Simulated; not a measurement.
## Run report: Ti, single-point calculation

Ti (slab, 12 atoms in the cell), computed with DFT PBE, scalar-relativistic, plane waves, PAW, PAW set soft_1, no spin polarisation.

The structure derives from an entry of the Crystallography Open Database. Figures and captions count atoms from 1; the log counts them from 0 in places.

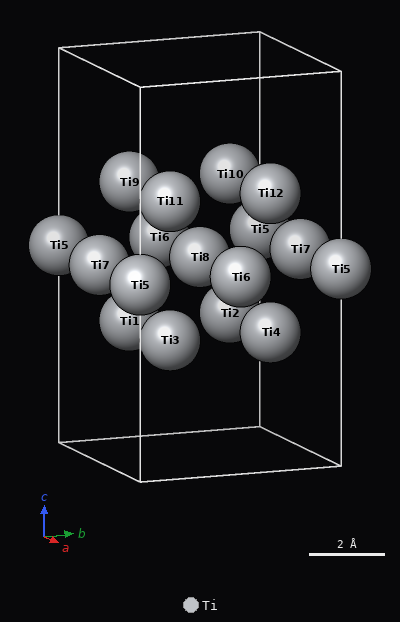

*The input geometry (spheres-only view of the cell of the calculation, with the vacuum cut short, seen slightly off an axis; atoms are numbered from 1 in the order of the input). An atom can appear more than once, as a periodic image.*

## Results in brief

| quantity | value |
| --- | --- |
| outcome | converged |
| electrons treated | 144 |
| free energy | −29988.5150 eV |
| work function, top face | 3.93 eV |
| work function, bottom face | 3.93 eV |
| Fermi energy | 1.031 eV |
| gap on the k-point mesh | none (metallic) |
| work function (upper face) | 3.93 eV |
| largest force (length of the vector) | 0.005 eV/Å |
| hardware | 2 threads of Arm Neoverse V1, 24 GiB of memory available, shared host |
| wall time | 47 s (CPU time 84 s) |
| peak memory | 1 GiB |

## Input file
```yaml
crystal:
  lattice:
    - [5.8150893858, 0.0, 0.0]
    - [0.0, 5.8150893858, 0.0]
    - [0.0, 0.0, 21.805982752]
  atoms:
    - { symbol: Ti, position: [0.25, 0.25, 0.1834358967] }
    - { symbol: Ti, position: [0.25, 0.75, 0.1834358967] }
    - { symbol: Ti, position: [0.75, 0.25, 0.1834358967] }
    - { symbol: Ti, position: [0.75, 0.75, 0.1834358967] }
    - { symbol: Ti, position: [0.0, 0.0, 0.2707039498] }
    - { symbol: Ti, position: [0.0, 0.5, 0.2707039498] }
    - { symbol: Ti, position: [0.5, 0.0, 0.2707039498] }
    - { symbol: Ti, position: [0.5, 0.5, 0.2707039498] }
    - { symbol: Ti, position: [0.25, 0.25, 0.3579743615] }
    - { symbol: Ti, position: [0.25, 0.75, 0.3579743615] }
    - { symbol: Ti, position: [0.75, 0.25, 0.3579743615] }
    - { symbol: Ti, position: [0.75, 0.75, 0.3579743615] }
basis:
  ecutwfc: 420
kpoints:
  mp_grid: { grid: [5, 5, 1] }
hamiltonian:
  xc: pbe
  pseudopotentials: { kind: paw, paw: { folder: soft_1 } }
scf:
  occupations: { method: gaussian, width: 0.1 }
output:
  forces: true
  eigenvalues: true
efield:
  axis: 3
  dipole_correction: true
  ramp_width: 0.04
```

Launched with:
```bash
dft run input.yaml --threads 2 --pin off --max-ram 6144MiB --backend cpu --events-out ev --progress --plain --runs-dir out
```

## What the program printed
```
Engine: dft, aarch64-unknown-linux-gnu
Pseudopotentials: kind: paw
Pseudopotential: Ti, paw, valence charge 12, recommended cutoff 420 eV (normal), [file]
Functional definition: PBE
  parameter kappa = 0.804
  parameter beta = 0.06672455060314922
  exchange = pbe_x(kappa = kappa, mu = beta*pi^2/3)
  correlation = pbe_c(beta = beta)
Crystal: 12 atoms, lattice volume = 737.375 Å³
Basis set: ecut = 420 eV, 14437 PW (Γ), exchange–correlation on 80×80×300 points (8 copies of the dense FFT grid, shifted against one another)
Bands: 87, of which v1, the nominal top of the filled ones, is band 72 counted from 1 (71 counted from 0)
Symmetry: 32 space group operations
k-points: 6 of 25
Non-local potential: Ti, projectors of the file, l = 0: 3, l = 1: 2, l = 2: 3, l = 3: 1
PAW form: soft (Blöchl's): semilocal exchange-correlation on the pseudo side does not see the compensation charge
PAW one-centre angular grid: Ti, 590 points (default); XC on 64 Gauss nodes
Initial density: superposition of atomic densities (neutral atoms: chi_scale 0, normalization atom)
Initial wavefunctions: pseudopotential atomic-orbital guess
Functional: x = pbe(κ = 0.804, μ = 0.2195149727645171), c = pbe(β = 0.06672455060314922)
SCF iter   1: F=—  HF=-30006.683242 eV  |F-HF|=—  |Δ(HF+E_count)|=         —  Δρ=6.05e-2  dr2=1.73e2  ethr=3.10e-3  p=0.000 e·Å  D=7.64e-9 V/Å  ΔV_dip=-0.00 eV  dr2_dipole=8.97e-8  V_vac-E_F(+/−)=8.07/8.07 eV  ⟨swp⟩=9.7  Hψ=2665  notcnv=0
efield: sawtooth ramp at fractional position 0.7507 (placed from the atoms, in the widest stretch of the axis that holds none; the zero of the levels goes with the place), width 0.0400; the density the first Hamiltonian is built on has a dipole p = 0.000 e·Å; the dipole correction subtracts the counter field D = 7.64e-9 V/Å, which shifts the + side's vacuum level by -0.00 eV against the − side's; the planar-averaged density in the ramp window peaks in size at 7.1e-8 e/Å³
preconditioner: auto → LDOS  [metal: Δε(μ)=0.083 eV  Ē_g=2.951 eV  σ=0.100 eV  W_gap=0.40  n_scr=102 (ndim 8)  ℏωp=9.5 eV  f_vac=0.610  D(μ)=6.96/eV (n_scr^D=28)  β→1.0]
SCF iter   2: F=—  HF=-30082.123155 eV  |F-HF|=—  |Δ(HF+E_count)|=    7.54e1  Δρ=1.08e-1  dr2=2.64e3  ethr=3.10e-3  p=0.009 e·Å  D=2.22e-3 V/Å  ΔV_dip=-0.05 eV  dr2_dipole=2.72e-2  V_vac-E_F(+/−)=-2.56/-2.51 eV  ⟨swp⟩=22.8  Hψ=7611  notcnv=0  defer=20  recentre
SCF iter   3: F=—  HF=-29992.375407 eV  |F-HF|=—  |Δ(HF+E_count)|=    8.97e1  Δρ=2.15e-2  dr2=2.68e1  ethr=3.10e-3  p=-0.001 e·Å  D=-3.48e-4 V/Å  ΔV_dip=0.01 eV  dr2_dipole=4.25e-6  V_vac-E_F(+/−)=6.24/6.22 eV  ⟨swp⟩=14.5  Hψ=4437  notcnv=0  defer=7
SCF iter   4: F=—  HF=-29990.088451 eV  |F-HF|=—  |Δ(HF+E_count)|=    2.29e0  Δρ=1.26e-2  dr2=1.06e1  ethr=3.10e-3  p=-0.008 e·Å  D=-2.01e-3 V/Å  ΔV_dip=0.04 eV  dr2_dipole=8.06e-6  V_vac-E_F(+/−)=9.59/9.57 eV  ⟨swp⟩=5.7  Hψ=1164  notcnv=0  defer=16
SCF iter   5: F=—  HF=-29989.582125 eV  |F-HF|=—  |Δ(HF+E_count)|=   5.06e-1  Δρ=6.86e-3  dr2=2.33e0  ethr=3.10e-3  p=-0.009 e·Å  D=-2.32e-3 V/Å  ΔV_dip=0.05 eV  dr2_dipole=3.18e-5  V_vac-E_F(+/−)=9.50/9.49 eV  ⟨swp⟩=4.3  Hψ=862  notcnv=0  defer=15
SCF iter   6: F=—  HF=-29989.396387 eV  |F-HF|=—  |Δ(HF+E_count)|=   1.86e-1  Δρ=3.95e-3  dr2=2.54e0  ethr=1.62e-3  p=-0.008 e·Å  D=-2.02e-3 V/Å  ΔV_dip=0.04 eV  dr2_dipole=4.67e-5  V_vac-E_F(+/−)=8.88/8.87 eV  ⟨swp⟩=3.2  Hψ=662  notcnv=0  defer=13
SCF iter   7: F=—  HF=-29989.023468 eV  |F-HF|=—  |Δ(HF+E_count)|=   3.73e-1  Δρ=2.59e-3  dr2=1.26e0  ethr=1.62e-3  p=-0.008 e·Å  D=-1.86e-3 V/Å  ΔV_dip=0.04 eV  dr2_dipole=1.68e-4  V_vac-E_F(+/−)=7.94/7.94 eV  ⟨swp⟩=3.2  Hψ=767  notcnv=0  defer=9
SCF iter   8: F=—  HF=-29988.686255 eV  |F-HF|=—  |Δ(HF+E_count)|=   3.37e-1  Δρ=2.23e-3  dr2=3.98e-1  ethr=8.72e-4  p=-0.005 e·Å  D=-1.26e-3 V/Å  ΔV_dip=0.03 eV  dr2_dipole=3.05e-5  V_vac-E_F(+/−)=6.45/6.45 eV  ⟨swp⟩=6.0  Hψ=1082  notcnv=0  defer=9
SCF iter   9: F=—  HF=-29988.527764 eV  |F-HF|=—  |Δ(HF+E_count)|=   1.58e-1  Δρ=1.22e-3  dr2=7.49e-2  ethr=2.77e-4  p=-0.002 e·Å  D=-4.86e-4 V/Å  ΔV_dip=0.01 eV  dr2_dipole=4.90e-6  V_vac-E_F(+/−)=4.92/4.92 eV  ⟨swp⟩=2.8  Hψ=622  notcnv=0  defer=8
SCF iter  10: F=—  HF=-29988.514414 eV  |F-HF|=—  |Δ(HF+E_count)|=   1.33e-2  Δρ=4.95e-4  dr2=4.20e-3  ethr=5.20e-5  p=0.000 e·Å  D=4.84e-5 V/Å  ΔV_dip=-0.00 eV  dr2_dipole=3.83e-7  V_vac-E_F(+/−)=3.93/3.93 eV  ⟨swp⟩=2.8  Hψ=711  notcnv=0  defer=8
SCF iter  11: F=—  HF=-29988.514886 eV  |F-HF|=—  |Δ(HF+E_count)|=   4.72e-4  Δρ=1.35e-4  dr2=1.51e-4  ethr=2.91e-6  p=0.000 e·Å  D=5.25e-5 V/Å  ΔV_dip=-0.00 eV  dr2_dipole=3.57e-7  V_vac-E_F(+/−)=3.93/3.93 eV  ⟨swp⟩=3.2  Hψ=693  notcnv=0  defer=8
SCF iter  12: F=—  HF=-29988.514988 eV  |F-HF|=—  |Δ(HF+E_count)|=   1.02e-4  Δρ=6.92e-5  dr2=5.07e-5  ethr=1.05e-7  p=0.000 e·Å  D=1.98e-5 V/Å  ΔV_dip=-0.00 eV  dr2_dipole=4.66e-7  V_vac-E_F(+/−)=3.93/3.93 eV  ⟨swp⟩=3.7  Hψ=1006  notcnv=0  defer=8
SCF iter  13: F=—  HF=-29988.515006 eV  |F-HF|=—  |Δ(HF+E_count)|=   1.83e-5  Δρ=2.50e-5  dr2=9.82e-6  ethr=3.52e-8  p=0.000 e·Å  D=1.74e-5 V/Å  ΔV_dip=-0.00 eV  dr2_dipole=2.68e-7  V_vac-E_F(+/−)=3.93/3.93 eV  ⟨swp⟩=3.3  Hψ=912  notcnv=0  defer=8
SCF iter  14: F=—  HF=-29988.515010 eV  |F-HF|=—  |Δ(HF+E_count)|=   3.33e-6  Δρ=1.70e-5  dr2=2.99e-6  ethr=6.82e-9  p=0.000 e·Å  D=4.30e-6 V/Å  ΔV_dip=-0.00 eV  dr2_dipole=2.37e-7  V_vac-E_F(+/−)=3.93/3.93 eV  ⟨swp⟩=3.0  Hψ=975  notcnv=0  defer=8
SCF iter  15: F=—  HF=-29988.515010 eV  |F-HF|=—  |Δ(HF+E_count)|=   5.36e-7  Δρ=4.13e-6  dr2=4.09e-7  ethr=2.08e-9  p=0.000 e·Å  D=3.31e-6 V/Å  ΔV_dip=-0.00 eV  dr2_dipole=1.56e-9  V_vac-E_F(+/−)=3.93/3.93 eV  ⟨swp⟩=2.0  Hψ=862  notcnv=0  defer=8
SCF iter  16: F=-29988.515010 eV  HF=-29988.515010 eV  |F-HF|=4.23e-8  |Δ(HF+E_count)|=   2.39e-7  Δρ=1.68e-6  dr2=2.41e-8  ethr=6.94e-11  p=0.000 e·Å  D=1.16e-6 V/Å  ΔV_dip=-0.00 eV  dr2_dipole=1.29e-9  V_vac-E_F(+/−)=3.93/3.93 eV  ⟨swp⟩=27.0  Hψ=3571  notcnv=0
SCF 1 converged in 16 iterations: F = -29988.515010 eV  dr2 = 2.41e-8
  greatest PAW one-centre occupation: 0.999 electrons in one spin orbital (limit 2), on the Ti atom at site 7 (counted from 0), in its partial waves of l = 0
```

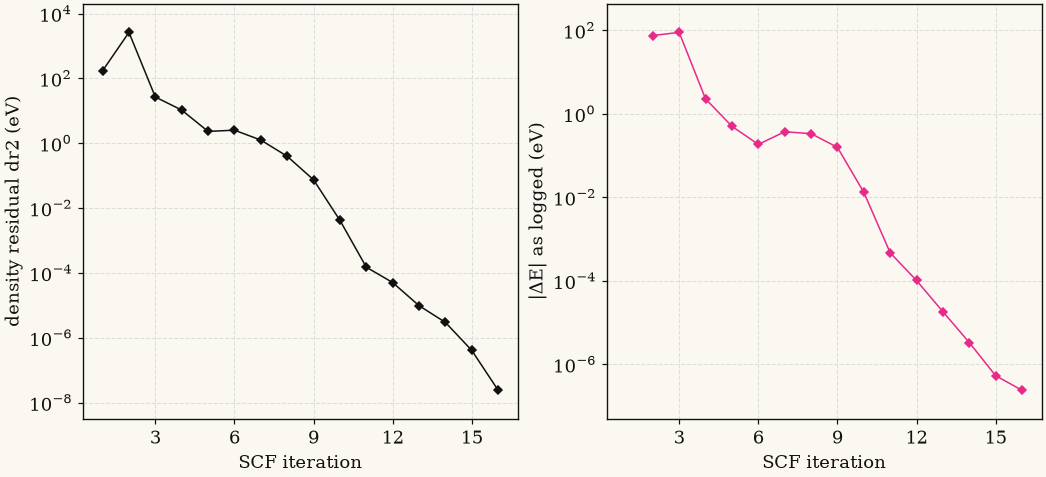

*Convergence of the self-consistent field: density residual dr2 and size of the energy change against the SCF iteration.*

The residual comes down, with one marked jump up, by a factor of about 15, at step 2.

```
SCF converged after 16 iterations
Free energy (F): -29988.515010 eV
Harris-Foulkes:  -29988.515010 eV  (|F-HF|=4.23e-8)
Internal energy: -29988.366924 eV  (E = F + TS)
E sigma→0 (E₀):  -29988.440967 eV
Entropy (-TS):   -0.148086 eV (-12.340 meV/atom)
Fermi energy:    1.031225 eV
Dipole field:    D = 0.000026 V/Å  (p = 0.000107 e·Å, saw-weighted, corrected)
Work function:   Φ+ = 3.9313 eV   Φ− = 3.9319 eV
Levels:          The Fermi level and band energies are counted from a zero that moves with the ramp; work functions are not
--- Per-component energies (eV) ---
  E_band       = -3640.520622
  E_kinetic    = 3372.370474
  E_local      = -122528.622906  (includes V_loc(G=0)·N_el)
  E_nonlocal   = 731.880819
  E_hartree    = 59305.529173
  E_xc         = -1385.853087
  E_vxc        = -1734.449762  (∫ρ·V_xc dr)
  E_paw        = -12509.551660  (= ΣΔE_a)
  E_vpaw       = -2092.793071  (= ΣTr[D̂ρ^β])
  E_aug_tail   = -0.000937  (compensation charges beyond the density's cutoff)
  E_efield     = 0.000000  (sawtooth field / dipole correction)
  E_vefield    = 0.000000  (∫n·V_field dr)
  E_ewald      = 43025.881199
  E_smearing   = -0.148086  (= −TS)
  E_closure    = 0.000000  (closes the sum)
  Σ components = -29988.515010   (vs F -29988.515010, Δ=0.00e0)
--- Forces (eV/Å), atoms counted from 1 ---
  atom   1  Ti    -0.00000000    -0.00000000     0.00504133
  atom   2  Ti    -0.00000000     0.00000000     0.00504133
  atom   3  Ti     0.00000000    -0.00000000     0.00504133
  atom   4  Ti     0.00000000     0.00000000     0.00504133
  atom   5  Ti    -0.00000000    -0.00000000     0.00022290
  atom   6  Ti     0.00000000    -0.00000000     0.00022290
  atom   7  Ti     0.00000000     0.00000000     0.00022290
  atom   8  Ti     0.00000000     0.00000000     0.00022290
  atom   9  Ti     0.00000000    -0.00000000    -0.00529142
  atom  10  Ti     0.00000000     0.00000000    -0.00529142
  atom  11  Ti     0.00000000    -0.00000000    -0.00529142
  atom  12  Ti     0.00000000     0.00000000    -0.00529142
  max |Σ_I F_I| component: 1.09e-4 eV/Å
--- Band table (eV; the first three rows and the last of 6) ---
  k-point 0: bands = ["-55.7347", "-55.7170", "-55.6764", "-55.6764", "-55.6757", "-55.6757", "-55.6365", "-55.6359", "-55.2854", "-55.2613", "-55.2613", "-55.2202", "-32.2202", "-32.2202", "-32.2102", "-32.2102", "-32.2036", "-32.1589", "-32.1589", "-32.1086", "-32.1086", "-32.1013", "-32.0628", "-32.0628", "-32.0522", "-32.0522", "-32.0255", "-32.0135", "-31.7933", "-31.7933", "-31.7514", "-31.7514", "-31.7206", "-31.7206", "-31.7197", "-31.7197", "-31.6264", "-31.6264", "-31.6095", "-31.6095", "-31.4776", "-31.4394", "-31.4100", "-31.4100", "-31.3742", "-31.3742", "-31.3640", "-31.3640", "-4.2551", "-2.5547", "-1.5537", "-1.3566", "-1.3566", "-1.1454", "-1.0714", "-0.9761", "-0.9761", "-0.5633", "-0.4972", "-0.4972", "-0.3279", "-0.2980", "-0.2980", "0.4361", "0.7558", "0.7558", "0.8922", "0.8922", "0.9866", "0.9866", "0.9920", "1.0624", "1.0624", "1.1488", "1.8103", "1.8906", "1.8906", "1.8961", "1.8961", "1.8967", "1.8967", "1.9291", "1.9291", "1.9909", "1.9909", "2.1333", "2.1333"]
  k-point 1: bands = ["-55.7293", "-55.7130", "-55.6821", "-55.6796", "-55.6726", "-55.6719", "-55.6403", "-55.6397", "-55.2831", "-55.2635", "-55.2574", "-55.2242", "-32.2077", "-32.2061", "-32.1975", "-32.1933", "-32.1815", "-32.1497", "-32.1401", "-32.1100", "-32.1086", "-32.0787", "-32.0753", "-32.0571", "-32.0485", "-32.0308", "-32.0285", "-32.0170", "-31.8223", "-31.8006", "-31.7867", "-31.7712", "-31.7531", "-31.7484", "-31.7280", "-31.7227", "-31.6180", "-31.6074", "-31.5969", "-31.5934", "-31.4694", "-31.4278", "-31.4151", "-31.4079", "-31.4024", "-31.3941", "-31.3728", "-31.3646", "-4.0466", "-2.3702", "-1.7556", "-1.3910", "-1.1928", "-1.0469", "-1.0385", "-0.9740", "-0.8098", "-0.5000", "-0.4651", "-0.3963", "-0.2562", "-0.2367", "-0.1634", "0.4891", "0.5800", "0.6411", "0.7219", "0.7232", "0.8644", "0.9478", "0.9915", "0.9921", "1.1697", "1.1985", "1.4431", "1.5445", "1.8577", "1.9238", "1.9375", "1.9672", "1.9834", "1.9976", "2.0132", "2.0856", "2.1339", "2.1591", "2.2511"]
  k-point 2: bands = ["-55.7148", "-55.7027", "-55.6968", "-55.6900", "-55.6627", "-55.6620", "-55.6503", "-55.6497", "-55.2769", "-55.2695", "-55.2472", "-55.2345", "-32.1746", "-32.1700", "-32.1672", "-32.1632", "-32.1464", "-32.1379", "-32.1321", "-32.1308", "-32.1180", "-32.1163", "-32.0389", "-32.0270", "-32.0260", "-31.9936", "-31.9835", "-31.9459", "-31.9135", "-31.8982", "-31.8767", "-31.8399", "-31.7692", "-31.7468", "-31.7405", "-31.7307", "-31.6010", "-31.5906", "-31.5517", "-31.5437", "-31.4728", "-31.4670", "-31.4500", "-31.4295", "-31.4115", "-31.4058", "-31.3696", "-31.3665", "-3.4592", "-2.6130", "-1.8892", "-1.3503", "-0.9833", "-0.8299", "-0.7601", "-0.7518", "-0.5954", "-0.4435", "-0.4292", "-0.2283", "-0.2102", "0.0172", "0.1147", "0.2170", "0.3055", "0.3472", "0.3521", "0.6401", "0.7905", "0.9481", "0.9486", "1.0226", "1.1140", "1.1239", "1.2192", "1.2473", "1.9452", "1.9819", "2.0218", "2.1015", "2.1387", "2.1966", "2.2218", "2.2525", "2.2977", "2.3064", "2.4165"]
  k-point 5: bands = ["-55.6970", "-55.6887", "-55.6809", "-55.6809", "-55.6761", "-55.6761", "-55.6665", "-55.6636", "-55.2666", "-55.2574", "-55.2574", "-55.2466", "-32.1404", "-32.1404", "-32.1315", "-32.1286", "-32.1247", "-32.1067", "-32.1067", "-32.0754", "-32.0329", "-32.0088", "-32.0088", "-32.0052", "-32.0052", "-32.0040", "-31.9737", "-31.9565", "-31.9199", "-31.9198", "-31.8835", "-31.8835", "-31.8684", "-31.8629", "-31.8629", "-31.8603", "-31.5382", "-31.5382", "-31.5335", "-31.5335", "-31.4692", "-31.4656", "-31.4656", "-31.4573", "-31.4265", "-31.4124", "-31.4124", "-31.4054", "-2.7303", "-1.9921", "-1.9921", "-1.4627", "-1.1860", "-0.6459", "-0.6459", "-0.4639", "-0.2349", "-0.1542", "-0.1190", "-0.1190", "0.1777", "0.2344", "0.2344", "0.2483", "0.4684", "0.5681", "0.5681", "0.5975", "0.6287", "0.7608", "0.8411", "0.8618", "0.8618", "0.9422", "0.9422", "1.3255", "1.6553", "1.7174", "1.7174", "1.7543", "1.8357", "1.9469", "1.9837", "1.9837", "2.0247", "2.0247", "2.2533"]
```

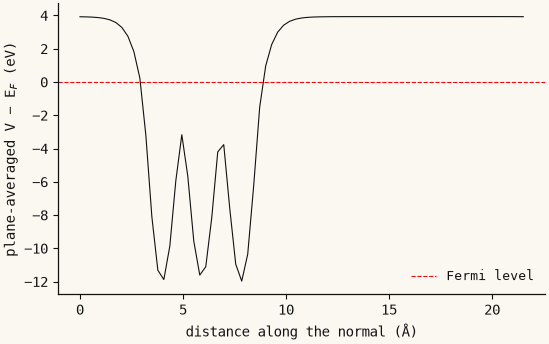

*Plane average of the electrostatic potential energy of an electron across the cell, from the Fermi level.*

The vacuum level lies 3.93 eV above the Fermi level.
